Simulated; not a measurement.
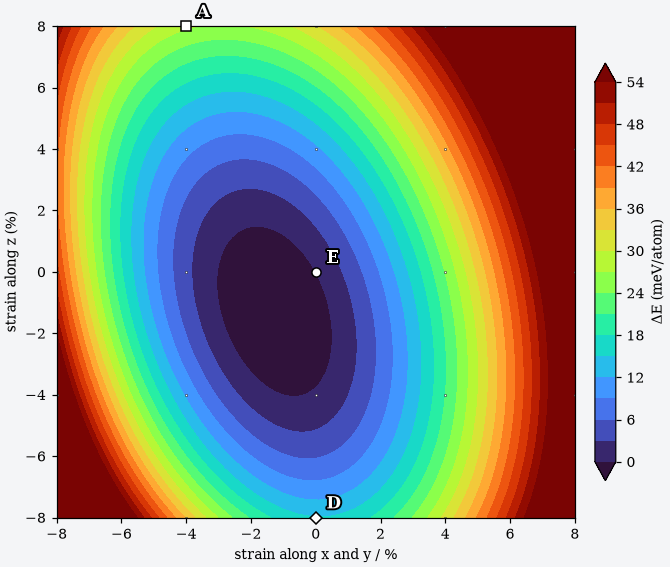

CsCl (Pm-3m, No. 221; 2 atoms in the cell). The cell is strained homogeneously, by one strain along x and y and another along z, with fractional coordinates fixed (x, y and z along the cube axes). Coordinates scanned: (1) strain along x and y; (2) strain along z. The grid has 5 × 5 points. Points are written as (first, second). All energies are given in meV/atom relative to the lowest grid point. The reference cell is the one listed in the database, not relaxed at this level. Computed with DFT PBEsol, scalar-relativistic, plane waves, PAW. Settings: cutoff 420 eV, k-mesh 6×6×6, gaussian smearing 0.05 eV, no spin polarisation.

In the figure: filled contours, dots at the grid points, one colour for all values above the top of the scale, lettered points. Between grid points the surface is interpolated.

Question: Is D the lowest point of the computed grid?

Answer: No. D lies 15 meV/atom above the lowest grid point, which is at (0 %, 0 %).

Question: Rank the lettered points by energy, lowest first.

Answer: E (0 meV/atom), D (15 meV/atom), A (28 meV/atom).
